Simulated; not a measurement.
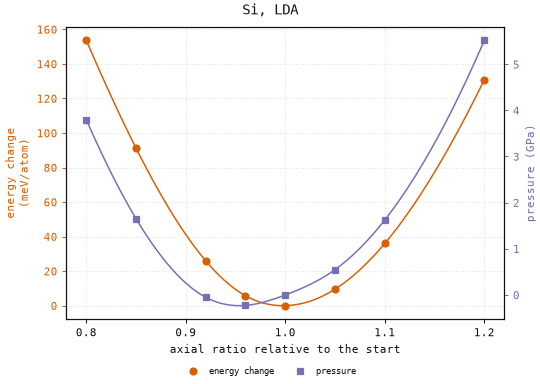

The plot gives the computed energy change and pressure against relative axial ratio for Si, space group Fmmm (No. 69).

The given structure:
```yaml
crystal:
  lattice:
    - [0.00000, 2.64735, 4.58859]
    - [2.43201, 0.00000, 4.58859]
    - [2.43201, 2.64735, 0.00000]
  atoms:
    - { symbol: Si, position: [0.72972, 0.27028, 0.72972] }
    - { symbol: Si, position: [0.27028, 0.72972, 0.27028] }
    - { symbol: Si, position: [0.77443, 0.77443, 0.22557] }
    - { symbol: Si, position: [0.22557, 0.22557, 0.77443] }
```

Computed with an electronic-structure code: deformation of a crystal at fixed volume, lengths along the axis scaled against those across it, fractional coordinates fixed, by plane-wave density functional theory with PAW datasets, free energies less that of the undisturbed cell, pressure positive in compression; scalar-relativistic. Level: LDA, no spin polarisation.

wave cutoff 420 eV; k mesh 16×16×16; occupations Gaussian; smearing width 0.15 eV; k shift (0, 0, 0) (mesh steps); start relaxed; path axial; axis direction (0, 0, 1) (Cartesian unit vector).

Where is the energy change lowest, and are there other minima?

The lowest computed point is at relative axial ratio 1.00 (0 meV/atom), and no other minimum shows.

How does the pressure vary with relative axial ratio?

It goes from 3.798 GPa at relative axial ratio 0.80 to 5.516 GPa at 1.20, not monotonically, with a low of −0.230 GPa at 0.96, and changes sign near 0.92 and 1.00.

Caveats: the atomic fractions, and in a volume scan the shape, are frozen while scaling, which makes layered, chain and framework solids too stiff.

The computed values:

| axial ratio relative to the start | energy change (meV/atom) | pressure (GPa) |
| --- | --- | --- |
| 0.80 | 154 | 3.798 |
| 0.85 | 91 | 1.650 |
| 0.92 | 26 | −0.053 |
| 0.96 | 6 | −0.230 |
| 1.00 | 0 | −0.003 |
| 1.05 | 10 | 0.546 |
| 1.10 | 36 | 1.623 |
| 1.20 | 131 | 5.516 |

Time and hardware: 8 of the runs behind this (LDA single point; inputs of 4 atoms) needed 25 to 49 s of wall time each (median 29 s), on one thread of Intel Xeon Platinum 8259CL (Skylake/Cascade Lake). Launch command: `dft run input.yaml --threads 1 --pin off --max-ram 2560MiB --backend cpu --events-out ev --progress --plain --runs-dir out`. The hosts were shared, and the program was a development build.
